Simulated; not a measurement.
# Single-point calculation, with input and output: Tl2Sn2S5

System: Tl2Sn2S5 (C2/c, 18 atoms in the cell).
Method: DFT, PBE, dispersion d3bj, plane waves, PAW.

The structure derives from a Materials Project entry. The run did not end well.

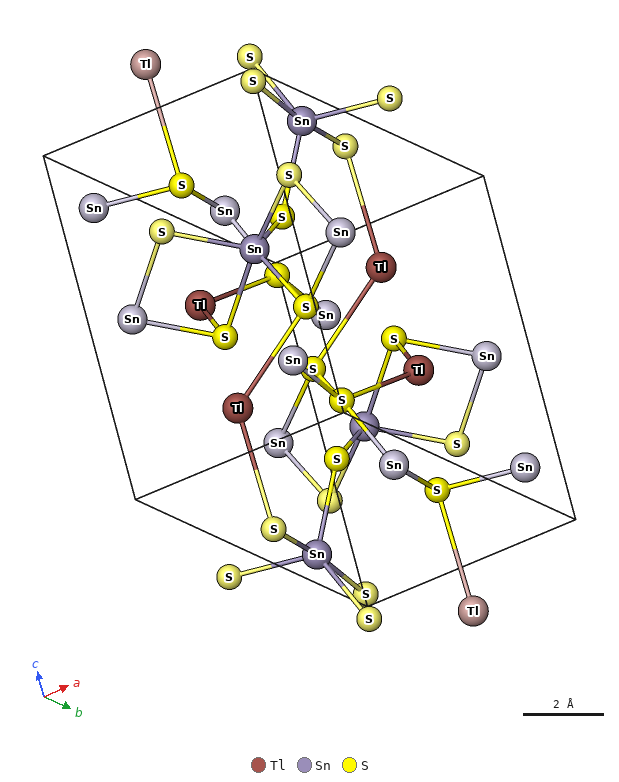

Figure 1. The input geometry (ball-and-stick view of the cell of the calculation, seen at an oblique angle; neighbours outside the cell are drawn fainter).

Input file
```yaml
crystal:
  lattice:
    - [5.6232446134, -3.9007665462, 0.0]
    - [5.6232446134, 3.9007665462, 0.0]
    - [-3.6836513882, 0.0, 10.9797713239]
  atoms:
    - { symbol: Tl, position: [0.54203372, 0.89734675, 0.81796838] }
    - { symbol: Tl, position: [0.10265325, 0.45796628, 0.68203162] }
    - { symbol: Tl, position: [0.45796628, 0.10265325, 0.18203162] }
    - { symbol: Tl, position: [0.89734675, 0.54203372, 0.31796838] }
    - { symbol: Sn, position: [0.75002156, 0.06191403, 0.55823452] }
    - { symbol: Sn, position: [0.93808597, 0.24997844, 0.94176548] }
    - { symbol: Sn, position: [0.24997844, 0.93808597, 0.44176548] }
    - { symbol: Sn, position: [0.06191403, 0.75002156, 0.05823452] }
    - { symbol: S, position: [0.31896027, 0.68103973, 0.25] }
    - { symbol: S, position: [0.68103973, 0.31896027, 0.75] }
    - { symbol: S, position: [0.15045508, 0.87440672, 0.61446995] }
    - { symbol: S, position: [0.12559328, 0.84954492, 0.88553005] }
    - { symbol: S, position: [0.84954492, 0.12559328, 0.38553005] }
    - { symbol: S, position: [0.87440672, 0.15045508, 0.11446995] }
    - { symbol: S, position: [0.35537397, 0.25053898, 0.46113545] }
    - { symbol: S, position: [0.74946102, 0.64462603, 0.03886455] }
    - { symbol: S, position: [0.25053898, 0.35537397, 0.96113545] }
    - { symbol: S, position: [0.64462603, 0.74946102, 0.53886455] }
kpoints:
  mp_grid: { grid: [8, 8, 4] }
scf:
  occupations: { method: fermi_dirac, width: 0.02 }
hamiltonian:
  xc: pbe
  pseudopotentials: { kind: paw }
  dispersion: d3bj
output:
  forces: true
  stress: true
  populations: true
  efg:
    quadrupole_moments_barn: { Sn: -0.132, S: -0.0694 }
    contact_densities: true
  write_density: true
  write_potential: true
  elf: true
  volumetric_format: npy
```

Launch command:
```bash
dft run input.yaml --threads 1 --pin off --max-ram 2560MiB --backend cpu --events-out ev --progress --plain --runs-dir out
```

Log
```
Sn, Tl: output.efg is read without spin–orbit coupling, which moves field gradients at and beside such atoms by some per cent and up to a factor of two; PAW files take it under magnetization.noncollinear and magnetization.spin_orbit
Engine: dft, x86_64-unknown-linux-gnu
Pseudopotentials: kind: paw
Pseudopotential: Tl, paw, valence charge 13, recommended cutoff 420 eV (normal), Tl.paw
Pseudopotential: Sn, paw, valence charge 14, recommended cutoff 420 eV (normal), Sn.paw
Pseudopotential: S, paw, valence charge 6, recommended cutoff 420 eV (normal), S.paw
Functional definition: PBE
  parameter kappa = 0.804
  parameter beta = 0.06672455060314922
  exchange = pbe_x(kappa = kappa, mu = beta*pi^2/3)
  correlation = pbe_c(beta = beta)
Crystal: 18 atoms, lattice volume = 481.682 Å³
Basis set: ecut = 420 eV, 9437 PW (Γ), exchange–correlation on 96×96×160 points (8 copies of the dense FFT grid, shifted against one another)
Bands: 102, of which v1, the nominal top of the filled ones, is band 84 counted from 1 (83 counted from 0)
Symmetry: 4 space group operations
Space group: C2/c (ITA 15), of the structure as read, at distance tolerance 7.8e-5 Å
k-points: 78 of 256
Non-local potential: Tl, projectors of the file, l = 0: 2, l = 1: 2, l = 2: 2, l = 3: 1
Non-local potential: Sn, projectors of the file, l = 0: 2, l = 1: 2, l = 2: 2, l = 3: 2
Non-local potential: S, projectors of the file, l = 0: 2, l = 1: 2, l = 2: 2
PAW form: soft (Blöchl's): semilocal exchange-correlation on the pseudo side does not see the compensation charge
PAW one-centre angular grid: Tl, 590 points (default); XC on 64 Gauss nodes
PAW one-centre angular grid: Sn, 590 points (default); XC on 64 Gauss nodes
PAW one-centre angular grid: S, 110 points (default); XC on 64 Gauss nodes
Initial density: superposition of atomic densities (neutral atoms: chi_scale 0, normalization atom), corrected by the library's trained network
Initial wavefunctions: pseudopotential atomic-orbital guess
Functional: x = pbe(κ = 0.804, μ = 0.2195149727645171), c = pbe(β = 0.06672455060314922)
SCF iter   1: F=—  HF=-78906.613144 eV  |F-HF|=—  |Δ(HF+E_count)|=         —  Δρ=1.26e-3  dr2=6.20e-3  ethr=1.77e-3  ⟨swp⟩=6.8  Hψ=34275  notcnv=0  defer=146
preconditioner: auto → Resta (q_TF=auto, 2.289 Å⁻¹)  ε∞=3.6  [insulator: Δε(μ)=1.451 eV  Ē_g=13.700 eV  σ=0.020 eV  W_gap=1.00  n_scr=100 (ndim 8)  ℏωp=21.9 eV  f_vac=0.020  D(μ)=0.00/eV (n_scr^D=0)  ε∞_Penn≈3.6]
SCF iter   2: F=—  HF=-78906.610265 eV  |F-HF|=—  |Δ(HF+E_count)|=   2.88e-3  Δρ=6.36e-4  dr2=1.61e-3  ethr=3.69e-6  ⟨swp⟩=2.1  Hψ=16004  notcnv=0  defer=887
SCF iter   3: F=—  HF=-78906.610814 eV  |F-HF|=—  |Δ(HF+E_count)|=   5.49e-4  Δρ=2.73e-4  dr2=2.91e-4  ethr=9.55e-7  ⟨swp⟩=2.0  Hψ=13327  notcnv=0  defer=887
SCF iter   4: F=—  HF=-78906.611071 eV  |F-HF|=—  |Δ(HF+E_count)|=   2.57e-4  Δρ=8.62e-5  dr2=3.47e-5  ethr=1.73e-7  ⟨swp⟩=2.0  Hψ=11882  notcnv=0  defer=887
SCF iter   5: F=—  HF=-78906.611368 eV  |F-HF|=—  |Δ(HF+E_count)|=   2.97e-4  Δρ=2.15e-5  dr2=4.46e-6  ethr=2.06e-8  ⟨swp⟩=2.0  Hψ=13442  notcnv=0  defer=887
SCF iter   6: F=—  HF=-78906.611369 eV  |F-HF|=—  |Δ(HF+E_count)|=   1.61e-6  Δρ=6.47e-6  dr2=3.01e-7  ethr=2.66e-9  ⟨swp⟩=2.0  Hψ=13442  notcnv=0  defer=887
```

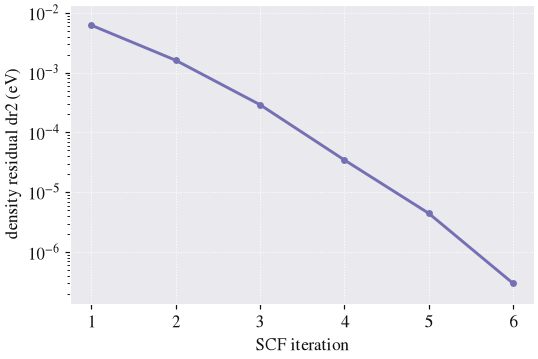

Figure 2. Convergence of the self-consistent field: density residual dr2 against the SCF iteration. The run ended after 6 iterations.

What the run reported

| quantity | value |
| --- | --- |
| outcome | stopped at the time limit |
| space group (tolerance 0.01 Å) | C2/c (15) |
| hardware | 1 thread of Intel Xeon @ 2.90GHz (Ice Lake), 192 GiB of memory available, shared host |
| wall time | 2.2 min |
| peak memory | 2.2 GiB |

Settings chosen away from the usual ones: kpoints.mp_grid.grid = [8, 8, 4], hamiltonian.dispersion = "d3bj". The run was cut off by its time limit, so the output is incomplete. The program warns: the field gradients leave out spin–orbit coupling.
